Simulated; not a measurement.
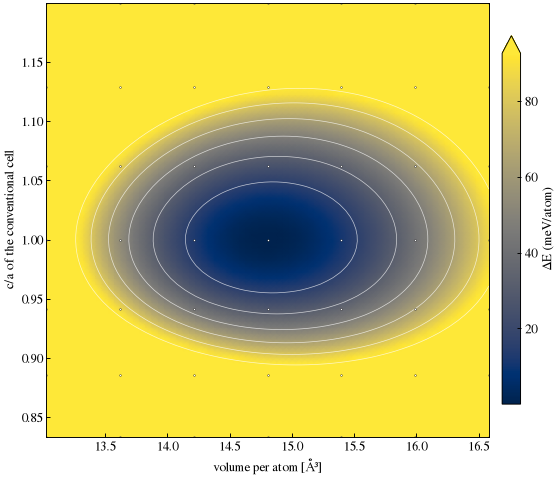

Ti3InC (Pm-3m, No. 221; 5 atoms in the cell). The energy is mapped over volume and the cell's shape. Coordinates scanned: (1) volume per atom; (2) c/a of the conventional cell. Nothing is relaxed (symmetry fixes all fractional coordinates). The grid has 7 × 7 points. Points are written as (first, second). Energies: meV/atom, counted from the lowest grid point. The calculation used DFT PBEsol, scalar-relativistic, plane waves, PAW. Settings: cutoff 520 eV, k-mesh 10×10×10, gaussian smearing 0.15 eV, no spin polarisation.

The picture shows a smooth colour map with a few white contour lines, dots at the grid points, one colour for all values above the top of the scale. Between grid points the surface is interpolated.

### Where is the minimum, and how stiff is the well along each coordinate?

The interpolated minimum is at volume per atom ≈ 14.81 Å³, c/a of the conventional cell ≈ 1.000. The curvatures there are about 0.34 eV/(Å³)² and 73 eV, with a cross term of about 0 eV/Å³ (per cell of 5 atoms). Round the minimum the two coordinates are nearly uncoupled.

Cost: the run behind this (5 atoms in its input) took 17 min (wall time) on 2 threads of Arm Neoverse N1. The command was `dft run input.yaml --threads 2 --pin off --max-ram 4096MiB --backend cpu --events-out ev --progress --plain --runs-dir out`. The host was shared, and the program was a development build.
